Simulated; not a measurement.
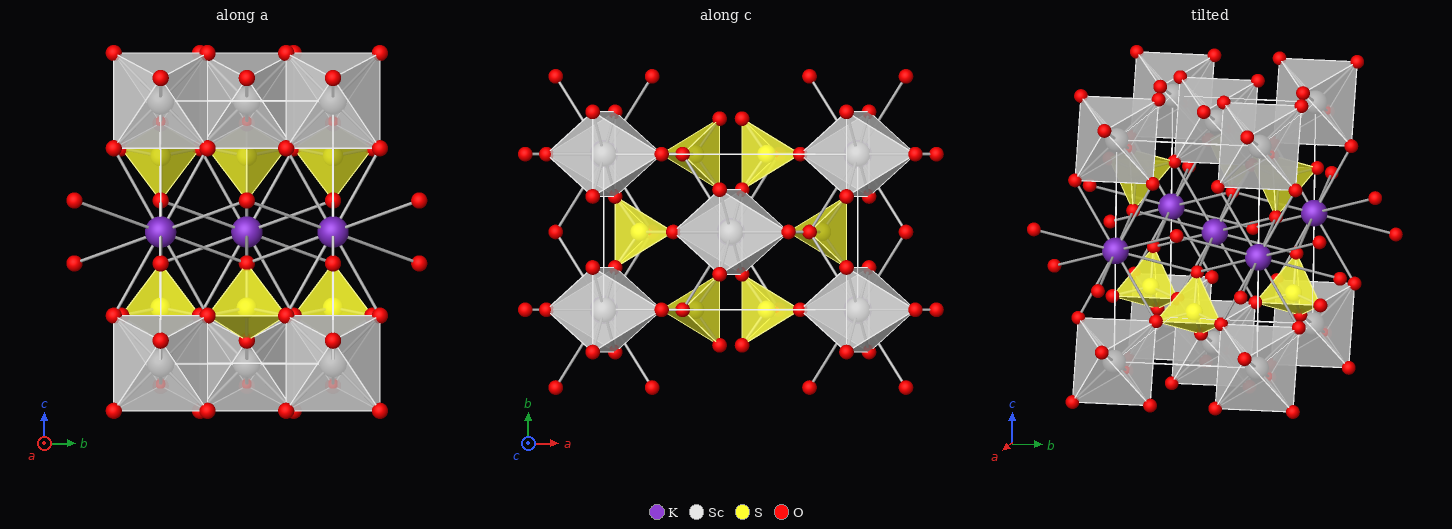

An orthographic polyhedral view of the structure, along the a axis, along the c axis and slightly off an axis. The conventional unit cell is outlined; an atom on or near a face, edge or corner is repeated at each equivalent position. A few atoms beyond the faces are included. Cell: a = 8.706 Å, b = 5.332 Å, c = 8.131 Å, α = 90.00°, β = 92.90°, γ = 90.00°.

Characterise what is shown.

This is KScS2O8. Symmetry: C2/m (No. 12), base-centred monoclinic lattice. With Z = 2, the cell contains 2 K, 2 Sc, 4 S, 16 O. By contacts within bonding range, the coordination numbers are K 10, Sc 6, S 4 and O 2 to 4 (mean 3.0).

Starting structure: a structure listed in the Materials Project. Relaxation method: DFT PBE, scalar-relativistic, plane waves, PAW.

Run time: the PBE cell relaxation behind this (12 atoms in its input) took 8.8 min (wall time) on one thread of Arm Neoverse V1, with a peak memory of 0.66 GiB. The host was shared with other jobs. The program was a development build.
